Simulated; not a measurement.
**Single-point calculation of C (part 2 of 2)**

Continued. System: C (slab, 12 atoms in the cell). Method: DFT, PBEsol, plane waves, PAW, spin-polarised; cutoff 420 eV, 11×8×1 k-mesh, Gaussian smearing of 0.05 eV, collinear spins. The structure derives from an entry of the Crystallography Open Database. Some settings of this run were made unusual or wrong on purpose.

Geometry of the input (Å; fractional positions):
```
2.5129  0.0000  0.0000
0.0000  3.5538  0.0000
0.0000  0.0000  23.2823
C  0.5000  0.0000  0.3651
C  0.0000  0.2500  0.3651
C  0.0000  0.5000  0.4191
C  0.5000  0.7500  0.4191
C  0.5000  0.0000  0.4730
C  0.0000  0.2500  0.4730
C  0.0000  0.5012  0.5267
C  0.5000  0.7488  0.5267
C  0.5000  0.0098  0.5821
C  0.0000  0.2402  0.5821
C  0.0000  0.5296  0.6274
C  0.5000  0.7204  0.6274
```

### Log, continued
```
SCF iter   1: F=—  HF=-2940.520420 eV  |F-HF|=—  |Δ(HF+E_count)|=         —  Δρ=4.43e-2 (↑4.14e-2 ↓4.43e-2)  dr2=1.09e1  dr2_m=1.13e0  M=7.000 μB ∫|m|=7.000 μB  β_m=1.00  ethr=3.10e-3  p=0.000 e·Å  D=1.85e-8 V/Å  ΔV_dip=-0.00 eV  dr2_dipole=7.25e-1  V_vac-E_F(+/−)=2.91/2.91 eV  ⟨swp⟩=10.4  Hψ=16087  notcnv=0  defer=57
efield: sawtooth ramp at fractional position 0.9762 (placed from the atoms, in the widest stretch of the axis that holds none; the zero of the levels goes with the place), width 0.0400; the density the first Hamiltonian is built on has a dipole p = 0.000 e·Å; the dipole correction subtracts the counter field D = 1.85e-8 V/Å, which shifts the + side's vacuum level by -0.00 eV against the − side's; the planar-averaged density in the ramp window peaks in size at 1.0e-7 e/Å³
preconditioner: auto → LDOS  [metal: Δε(μ)=0.006 eV  Ē_g=16.713 eV  σ=0.050 eV  W_gap=0.07  n_scr=32 (ndim 8)  ℏωp=17.8 eV  f_vac=0.590  D(μ)=3.97/eV (n_scr^D=22)]
spin=Collinear: LDOS preconditioning applied to the charge; magnetization (m = ρ↑ − ρ↓) channel mixes plain (no charge-response kernel on spin).
SCF iter   2: F=—  HF=-2953.317784 eV  |F-HF|=—  |Δ(HF+E_count)|=         —  Δρ=4.39e-2 (↑3.12e-2 ↓4.39e-2)  dr2=5.35e0  dr2_m=1.23e0  M=1.918 μB ∫|m|=1.984 μB  β_m=0.30  ethr=3.10e-3  p=0.005 e·Å  D=3.95e-3 V/Å  ΔV_dip=-0.09 eV  dr2_dipole=4.12e-3  V_vac-E_F(+/−)=7.17/7.26 eV  ⟨swp⟩=2.8  Hψ=4788  notcnv=0  defer=495
Mixer restart at iter 2: flushing history
SCF iter   3: F=—  HF=-2952.776606 eV  |F-HF|=—  |Δ(HF+E_count)|=   5.41e-1  Δρ=3.07e-2 (↑2.17e-2 ↓3.07e-2)  dr2=2.42e0  dr2_m=6.97e-1  M=1.705 μB ∫|m|=1.763 μB  β_m=0.30  ethr=3.10e-3  p=0.010 e·Å  D=8.72e-3 V/Å  ΔV_dip=-0.20 eV  dr2_dipole=2.13e-2  V_vac-E_F(+/−)=6.74/6.95 eV  ⟨swp⟩=3.3  Hψ=4074  notcnv=0  defer=514  κ⁻¹=1.0e0(r=1)
SCF iter   4: F=—  HF=-2952.400844 eV  |F-HF|=—  |Δ(HF+E_count)|=   3.76e-1  Δρ=1.60e-2 (↑1.33e-2 ↓1.60e-2)  dr2=2.62e-1  dr2_m=3.71e-1  M=1.600 μB ∫|m|=1.645 μB  β_m=0.30  ethr=3.10e-3  p=0.020 e·Å  D=1.78e-2 V/Å  ΔV_dip=-0.42 eV  dr2_dipole=1.63e-2  V_vac-E_F(+/−)=5.95/6.37 eV  ⟨swp⟩=3.9  Hψ=4826  notcnv=0  defer=550  κ⁻¹=6.4e-2(r=2)
SCF iter   5: F=—  HF=-2952.555154 eV  |F-HF|=—  |Δ(HF+E_count)|=   1.54e-1  Δρ=1.14e-2 (↑1.10e-2 ↓1.14e-2)  dr2=4.30e-2  dr2_m=2.33e-1  M=1.435 μB ∫|m|=1.476 μB  β_m=0.30  ethr=5.47e-4  p=0.025 e·Å  D=2.15e-2 V/Å  ΔV_dip=-0.50 eV  dr2_dipole=1.06e-3  V_vac-E_F(+/−)=5.62/6.12 eV  ⟨swp⟩=3.7  Hψ=4207  notcnv=0  defer=599  κ⁻¹=3.6e-3(r=3)
SCF iter   6: F=—  HF=-2952.669663 eV  |F-HF|=—  |Δ(HF+E_count)|=   1.15e-1  Δρ=8.72e-3 (↑8.72e-3 ↓8.65e-3)  dr2=1.18e-2  dr2_m=1.43e-1  M=1.329 μB ∫|m|=1.364 μB  β_m=0.30  ethr=8.95e-5  p=0.026 e·Å  D=2.23e-2 V/Å  ΔV_dip=-0.52 eV  dr2_dipole=2.19e-3  V_vac-E_F(+/−)=5.44/5.96 eV  ⟨swp⟩=3.6  Hψ=4055  notcnv=0  defer=597  κ⁻¹=4.4e-4(r=4)
SCF iter   7: F=—  HF=-2952.737074 eV  |F-HF|=—  |Δ(HF+E_count)|=   6.74e-2  Δρ=6.81e-3 (↑6.81e-3 ↓6.78e-3)  dr2=4.83e-3  dr2_m=8.77e-2  M=1.244 μB ∫|m|=1.273 μB  β_m=0.30  ethr=2.47e-5  p=0.025 e·Å  D=2.17e-2 V/Å  ΔV_dip=-0.50 eV  dr2_dipole=1.55e-3  V_vac-E_F(+/−)=5.39/5.89 eV  ⟨swp⟩=3.0  Hψ=3867  notcnv=0  defer=585  κ⁻¹=9.6e-5(r=5)
SCF iter   8: F=—  HF=-2952.778124 eV  |F-HF|=—  |Δ(HF+E_count)|=   4.11e-2  Δρ=5.37e-3 (↑5.37e-3 ↓5.22e-3)  dr2=1.21e-2  dr2_m=5.31e-2  M=1.188 μB ∫|m|=1.211 μB  β_m=0.73  ethr=1.01e-5  p=0.025 e·Å  D=2.18e-2 V/Å  ΔV_dip=-0.51 eV  dr2_dipole=4.70e-3  V_vac-E_F(+/−)=5.37/5.87 eV  ⟨swp⟩=2.9  Hψ=3468  notcnv=0  defer=581
Mixer restart at iter 8: flushing history
spin-set hold released at iteration 8 (site moments contracting): the magnetisation degrees of freedom join the quasi-Newton model from the next iteration; the mixer history was flushed
SCF iter   9: F=—  HF=-2952.830253 eV  |F-HF|=—  |Δ(HF+E_count)|=   5.21e-2  Δρ=3.29e-3 (↑3.29e-3 ↓3.03e-3)  dr2=1.29e-2  dr2_m=1.86e-2  M=1.012 μB ∫|m|=1.033 μB  β_m=0.51  ethr=1.01e-5  p=0.026 e·Å  D=2.24e-2 V/Å  ΔV_dip=-0.52 eV  dr2_dipole=5.45e-3  V_vac-E_F(+/−)=5.36/5.88 eV  ⟨swp⟩=3.0  Hψ=3655  notcnv=0  defer=581
density mixer auto → msr1: a metal under ldos (density of states about μ 0.73 of a free-electron gas's, 32 screened modes)
SCF iter  10: F=—  HF=-2952.869713 eV  |F-HF|=—  |Δ(HF+E_count)|=   3.95e-2  Δρ=2.49e-3 (↑2.49e-3 ↓1.80e-3)  dr2=1.16e-2  dr2_m=8.33e-3  M=0.667 μB ∫|m|=0.723 μB  β_m=0.75  ethr=1.01e-5  p=0.028 e·Å  D=2.42e-2 V/Å  ΔV_dip=-0.56 eV  dr2_dipole=3.95e-3  V_vac-E_F(+/−)=5.32/5.89 eV  ⟨swp⟩=3.5  Hψ=5083  notcnv=0  defer=580
SCF iter  11: F=—  HF=-2952.883533 eV  |F-HF|=—  |Δ(HF+E_count)|=   1.38e-2  Δρ=2.17e-3 (↑2.17e-3 ↓1.97e-3)  dr2=1.40e-3  dr2_m=8.01e-3  M=0.513 μB ∫|m|=0.624 μB  β_m=0.88  ethr=1.01e-5  p=0.028 e·Å  D=2.44e-2 V/Å  ΔV_dip=-0.57 eV  dr2_dipole=3.27e-4  V_vac-E_F(+/−)=5.35/5.92 eV  ⟨swp⟩=2.6  Hψ=3822  notcnv=0  defer=579
SCF iter  12: F=—  HF=-2952.901961 eV  |F-HF|=—  |Δ(HF+E_count)|=   1.84e-2  Δρ=1.71e-3 (↑1.64e-3 ↓1.71e-3)  dr2=2.67e-3  dr2_m=5.28e-3  M=0.366 μB ∫|m|=0.487 μB  β_m=0.80  ethr=2.92e-6  p=0.030 e·Å  D=2.59e-2 V/Å  ΔV_dip=-0.60 eV  dr2_dipole=1.17e-3  V_vac-E_F(+/−)=5.40/6.00 eV  ⟨swp⟩=3.5  Hψ=4615  notcnv=0  defer=581
SCF iter  13: F=—  HF=-2952.917494 eV  |F-HF|=—  |Δ(HF+E_count)|=   1.55e-2  Δρ=9.13e-4 (↑9.13e-4 ↓6.14e-4)  dr2=4.61e-3  dr2_m=8.82e-4  M=0.242 μB ∫|m|=0.279 μB  β_m=0.84  ethr=2.92e-6  p=0.033 e·Å  D=2.90e-2 V/Å  ΔV_dip=-0.67 eV  dr2_dipole=1.30e-3  V_vac-E_F(+/−)=5.38/6.06 eV  ⟨swp⟩=3.6  Hψ=4999  notcnv=0  defer=585
SCF iter  14: F=—  HF=-2952.919560 eV  |F-HF|=—  |Δ(HF+E_count)|=   2.07e-3  Δρ=7.47e-4 (↑7.47e-4 ↓3.61e-4)  dr2=1.57e-2  dr2_m=3.78e-4  M=0.165 μB ∫|m|=0.209 μB  β_m=0.92  ethr=2.92e-6  p=0.035 e·Å  D=3.00e-2 V/Å  ΔV_dip=-0.70 eV  dr2_dipole=6.61e-3  V_vac-E_F(+/−)=5.39/6.09 eV  ⟨swp⟩=2.8  Hψ=3797  notcnv=0  defer=595  recentre
SCF iter  15: F=—  HF=-2952.920485 eV  |F-HF|=—  |Δ(HF+E_count)|=   9.25e-4  Δρ=7.48e-4 (↑7.48e-4 ↓2.29e-4)  dr2=1.62e-2  dr2_m=3.29e-4  M=0.107 μB ∫|m|=0.157 μB  β_m=0.84  ethr=2.92e-6  p=0.034 e·Å  D=3.00e-2 V/Å  ΔV_dip=-0.70 eV  dr2_dipole=6.97e-3  V_vac-E_F(+/−)=5.40/6.10 eV  ⟨swp⟩=2.5  Hψ=3343  notcnv=0  defer=596
SCF iter  16: F=—  HF=-2952.920699 eV  |F-HF|=—  |Δ(HF+E_count)|=   2.14e-4  Δρ=6.49e-4 (↑6.49e-4 ↓1.49e-4)  dr2=1.11e-2  dr2_m=2.68e-4  M=0.087 μB ∫|m|=0.131 μB  β_m=0.92  ethr=2.92e-6  p=0.034 e·Å  D=2.95e-2 V/Å  ΔV_dip=-0.69 eV  dr2_dipole=4.91e-3  V_vac-E_F(+/−)=5.42/6.11 eV  ⟨swp⟩=2.7  Hψ=3038  notcnv=0  defer=600
SCF iter  17: F=—  HF=-2952.921329 eV  |F-HF|=—  |Δ(HF+E_count)|=   6.30e-4  Δρ=1.82e-4 (↑1.82e-4 ↓1.42e-4)  dr2=4.65e-4  dr2_m=6.95e-6  M=0.050 μB ∫|m|=0.052 μB  β_m=0.84  ethr=2.92e-6  p=0.031 e·Å  D=2.72e-2 V/Å  ΔV_dip=-0.63 eV  dr2_dipole=9.12e-5  V_vac-E_F(+/−)=5.48/6.11 eV  ⟨swp⟩=2.9  Hψ=3239  notcnv=0  defer=600
SCF iter  18: F=—  HF=-2952.921269 eV  |F-HF|=—  |Δ(HF+E_count)|=   5.96e-5  Δρ=5.84e-5 (↑5.81e-5 ↓5.84e-5)  dr2=1.65e-4  dr2_m=2.39e-6  M=0.052 μB ∫|m|=0.054 μB  β_m=0.75  ethr=9.69e-7  p=0.032 e·Å  D=2.76e-2 V/Å  ΔV_dip=-0.64 eV  dr2_dipole=6.92e-5  V_vac-E_F(+/−)=5.47/6.11 eV  ⟨swp⟩=2.2  Hψ=3282  notcnv=0  defer=596
SCF iter  19: F=—  HF=-2952.921267 eV  |F-HF|=—  |Δ(HF+E_count)|=   1.98e-6  Δρ=2.58e-5 (↑2.32e-5 ↓2.58e-5)  dr2=2.04e-5  dr2_m=7.82e-7  M=0.049 μB ∫|m|=0.051 μB  β_m=0.84  ethr=3.44e-7  p=0.031 e·Å  D=2.74e-2 V/Å  ΔV_dip=-0.64 eV  dr2_dipole=9.45e-6  V_vac-E_F(+/−)=5.47/6.11 eV  ⟨swp⟩=2.5  Hψ=2848  notcnv=0  defer=596
SCF iter  20: F=—  HF=-2952.921296 eV  |F-HF|=—  |Δ(HF+E_count)|=   2.91e-5  Δρ=1.23e-5 (↑1.23e-5 ↓1.01e-5)  dr2=1.56e-6  dr2_m=1.72e-7  M=0.045 μB ∫|m|=0.047 μB  β_m=0.83  ethr=4.25e-8  p=0.031 e·Å  D=2.72e-2 V/Å  ΔV_dip=-0.63 eV  dr2_dipole=3.57e-7  V_vac-E_F(+/−)=5.47/6.11 eV  ⟨swp⟩=2.5  Hψ=3336  notcnv=0  defer=597
SCF iter  21: F=—  HF=-2952.921297 eV  |F-HF|=—  |Δ(HF+E_count)|=   5.03e-7  Δρ=6.30e-6 (↑6.30e-6 ↓4.99e-6)  dr2=1.30e-6  dr2_m=2.63e-8  M=0.043 μB ∫|m|=0.045 μB  β_m=0.81  ethr=3.24e-9  p=0.031 e·Å  D=2.72e-2 V/Å  ΔV_dip=-0.63 eV  dr2_dipole=5.00e-7  V_vac-E_F(+/−)=5.47/6.11 eV  ⟨swp⟩=3.0  Hψ=3510  notcnv=0  defer=597
SCF iter  22: F=—  HF=-2952.921297 eV  |F-HF|=—  |Δ(HF+E_count)|=   1.25e-7  Δρ=3.28e-6 (↑2.65e-6 ↓3.28e-6)  dr2=6.11e-7  dr2_m=4.77e-9  M=0.042 μB ∫|m|=0.044 μB  β_m=0.88  ethr=2.71e-9  p=0.031 e·Å  D=2.72e-2 V/Å  ΔV_dip=-0.63 eV  dr2_dipole=2.46e-7  V_vac-E_F(+/−)=5.47/6.11 eV  ⟨swp⟩=2.5  Hψ=2685  notcnv=0  defer=597
SCF iter  23: F=—  HF=-2952.921297 eV  |F-HF|=—  |Δ(HF+E_count)|=   5.38e-9  Δρ=1.31e-6 (↑7.97e-7 ↓1.31e-6)  dr2=2.21e-8  dr2_m=9.04e-10  M=0.042 μB ∫|m|=0.044 μB  β_m=0.86  ethr=2.08e-10  p=0.031 e·Å  D=2.72e-2 V/Å  ΔV_dip=-0.63 eV  dr2_dipole=5.58e-9  V_vac-E_F(+/−)=5.47/6.11 eV  ⟨swp⟩=20.3  Hψ=18641  notcnv=0
SCF iter  24: F=—  HF=-2952.921297 eV  |F-HF|=—  |Δ(HF+E_count)|=   1.18e-8  Δρ=4.50e-7 (↑3.96e-7 ↓4.50e-7)  dr2=3.48e-9  dr2_m=9.56e-11  M=0.042 μB ∫|m|=0.044 μB  β_m=0.76  ethr=4.60e-11  p=0.031 e·Å  D=2.72e-2 V/Å  ΔV_dip=-0.63 eV  dr2_dipole=6.16e-10  V_vac-E_F(+/−)=5.47/6.11 eV  ⟨swp⟩=7.5  Hψ=8026  notcnv=0
SCF iter  25: F=-2952.921297 eV  HF=-2952.921297 eV  |F-HF|=1.45e-10  |Δ(HF+E_count)|=  7.56e-10  Δρ=9.89e-8 (↑9.37e-8 ↓9.89e-8)  dr2=1.15e-10  dr2_m=3.15e-12  M=0.042 μB ∫|m|=0.044 μB  ethr=7.25e-12  p=0.031 e·Å  D=2.72e-2 V/Å  ΔV_dip=-0.63 eV  dr2_dipole=3.11e-12  V_vac-E_F(+/−)=5.47/6.11 eV  ⟨swp⟩=4.9  Hψ=6778  notcnv=0
SCF 1 converged in 25 iterations: F = -2952.921297 eV  dr2 = 1.15e-10
  greatest PAW one-centre occupation: 0.664 electrons in one spin orbital (limit 2), on the C atom at site 10 (counted from 0), in its partial waves of l = 0
```

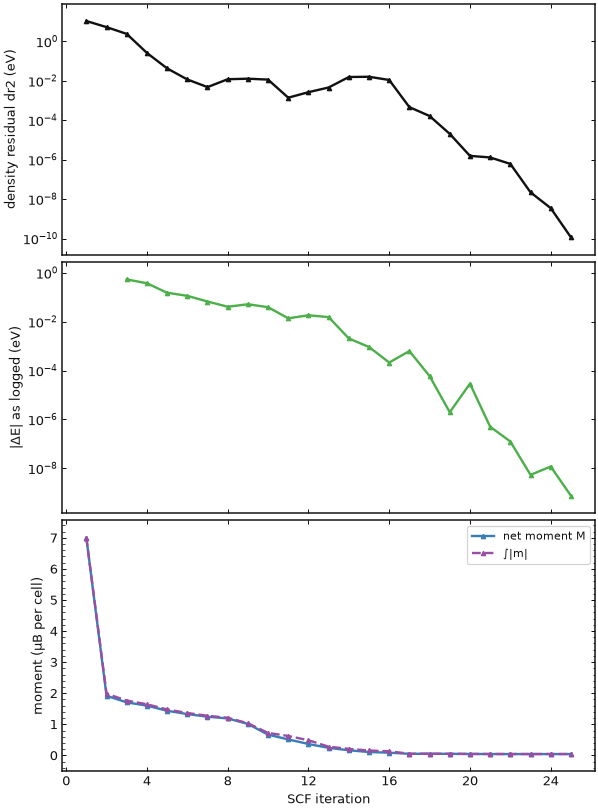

Figure 1. Convergence of the self-consistent field: density residual dr2, size of the energy change and magnetic moment against the SCF iteration. The residual falls unevenly and jumps up by a factor of two or more 2 times on the way down. The net moment goes from 7.0 to 0.0 μB per cell, and ∫|m| falls to zero.

```
SCF converged after 25 iterations
Magnetization: 0.0422 μB (24.0211 up, 23.9789 down)
Absolute magnetization: 0.0439 μB (∫|ρ↑−ρ↓|, with the PAW one-centre terms)
Spin contamination: 0.0004 ħ² per cell (⟨S²⟩ above its minimum at these occupations)
Per-site moments (μB) at R_I (Å): [(0.008640220016361898, 0.6347733710117185), (0.008640220016361916, 0.6347733710117185), (0.00031020287541441786, 0.6347733710117184), (0.0003102028754144127, 0.6347733710117184), (0.00033999931946889996, 0.6339381226813344), (0.0003399993194689174, 0.6339381226813344), (-6.241322655796373e-5, 0.6327126847833209), (-6.241322655797212e-5, 0.6327126847833209), (-4.2189203837225614e-5, 0.6075771926319845), (-4.218920383723927e-5, 0.6075771926319845), (0.000569570709714061, 0.5889235127816099), (0.0005695707097140429, 0.5889235127816099)]
Free energy (F): -2952.921297 eV
Harris-Foulkes:  -2952.921297 eV  (|F-HF|=1.45e-10)
Internal energy: -2952.918576 eV  (E = F + TS)
E sigma→0 (E₀):  -2952.919937 eV
Entropy (-TS):   -0.002721 eV (-0.227 meV/atom)
Fermi energy:    0.519968 eV
Dipole field:    D = 0.027202 V/Å  (p = 0.031257 e·Å, saw-weighted, corrected)
Work function:   Φ+ = 5.4724 eV   Φ− = 6.1057 eV
Levels:          The Fermi level and band energies are counted from a zero that moves with the ramp; work functions are not
--- Per-component energies (eV) ---
  E_band       = -405.738383
  E_kinetic    = 1093.111424
  E_local      = -42800.172582  (includes V_loc(G=0)·N_el)
  E_nonlocal   = 322.597550
  E_hartree    = 20887.124368
  E_xc         = -574.658932
  E_vxc        = -714.974743  (∫ρ·V_xc dr)
  E_paw        = -1143.328393  (= ΣΔE_a)
  E_vpaw       = -80.469126  (= ΣTr[D̂ρ^β])
  E_aug_tail   = 0.000099  (compensation charges beyond the density's cutoff)
  E_efield     = 0.000425  (sawtooth field / dipole correction)
  E_vefield    = -0.079945  (∫n·V_field dr)
  E_ewald      = 19262.154259
  E_core_change = 0.253206  (= ΣΔE_core)
  E_smearing   = -0.002721  (= −TS)
  E_closure    = -0.000000  (closes the sum)
  Σ components = -2952.921297   (vs F -2952.921297, Δ=0.00e0)
--- Forces (eV/Å), atoms counted from 1 ---
  atom   1  C      0.00000000     4.45816198     1.16287299
  atom   2  C      0.00000000    -4.45816198     1.16287299
  atom   3  C      0.00000000     1.03533226    -1.20810802
  atom   4  C      0.00000000    -1.03533226    -1.20810802
  atom   5  C      0.00000000     0.46792170     0.04716383
  atom   6  C      0.00000000    -0.46792170     0.04716383
  atom   7  C      0.00000000    -0.00360696    -0.00176748
  atom   8  C      0.00000000     0.00360696    -0.00176748
  atom   9  C      0.00000000    -0.00097567     0.00197271
  atom  10  C      0.00000000     0.00097567     0.00197271
  atom  11  C      0.00000000    -0.01114182    -0.00213892
  atom  12  C      0.00000000     0.01114182    -0.00213892
  max |Σ_I F_I| component: 9.79e-6 eV/Å
--- Band table (eV; the first three rows and the last of 60) ---
  k-point 0 ↑: bands = ["-21.2875", "-19.9122", "-17.6518", "-14.8688", "-12.9370", "-12.5706", "-12.4915", "-11.2620", "-9.0293", "-8.7314", "-8.1353", "-6.4531", "-6.1194", "-5.8961", "-5.8597", "-5.3983", "-3.7974", "-3.4540", "-2.6465", "-2.2638", "-1.1431", "-0.7163", "-0.1282", "0.6884", "2.2671", "3.6660", "5.0080", "5.4812", "6.0300", "6.1004", "6.2435", "6.6563", "6.8664", "7.1698", "7.6617", "7.7670", "7.8944", "8.1597", "8.7918", "9.6673"]
  k-point 1 ↑: bands = ["-21.1432", "-19.7715", "-17.5217", "-14.8275", "-14.5080", "-13.6039", "-11.0546", "-10.6752", "-10.1396", "-8.0595", "-7.2218", "-7.0366", "-6.3226", "-5.6953", "-5.2819", "-5.1018", "-3.7359", "-3.1978", "-2.9501", "-2.3517", "-1.3869", "-0.5014", "-0.2274", "0.4264", "2.0745", "3.2169", "5.0220", "5.7190", "6.1006", "6.3151", "6.7558", "6.8589", "7.2286", "7.3797", "7.6167", "7.7387", "8.1026", "8.3193", "8.9811", "9.6341"]
  k-point 2 ↑: bands = ["-20.7119", "-19.3520", "-17.1402", "-16.2177", "-15.1669", "-14.6357", "-11.5290", "-10.7177", "-8.8768", "-8.4974", "-6.6795", "-6.1955", "-5.9386", "-5.0277", "-4.9415", "-4.5729", "-3.5823", "-3.4675", "-2.6682", "-2.3200", "-2.0193", "-1.2379", "-0.0002", "0.2821", "1.5208", "2.3918", "5.1833", "6.2878", "6.3961", "6.8922", "7.1513", "7.4483", "7.8038", "7.9007", "7.9340", "8.1654", "8.6171", "8.8344", "9.4302", "9.5186"]
  k-point 29 ↓: bands = ["-15.7444", "-15.6114", "-14.5240", "-14.3867", "-13.1393", "-13.0071", "-12.6889", "-12.3481", "-12.0037", "-11.8938", "-10.8138", "-10.4318", "-7.9886", "-7.8404", "-6.8234", "-6.6972", "-5.3329", "-5.3140", "-4.4882", "-4.3964", "-3.4726", "-3.4192", "0.4733", "0.5218", "0.9674", "1.3110", "8.0850", "8.1162", "8.9839", "9.0686", "9.4648", "9.4764", "9.9996", "10.0723", "10.6293", "10.7701", "10.7758", "11.2242", "11.5619", "11.6371"]
```

### What the run reported

- outcome: converged
- electrons treated: 48
- free energy: −2952.9213 eV
- Fermi energy: 0.520 eV
- gap on the k-point mesh: none (metallic)
- net moment of the cell: 0.04 μB
- integrated absolute moment: 0.04 μB
- largest force (length of the vector): 4.607 eV/Å
- hardware: 1 thread of an x86-64 CPU, shared host
- wall time: 44 s
- peak memory: 0.62 GiB

The input was spoiled on purpose: a spin that needn't suit the system (`magnetization`). The run converged; whether the setting changed the result can't be told without a sound run beside it.
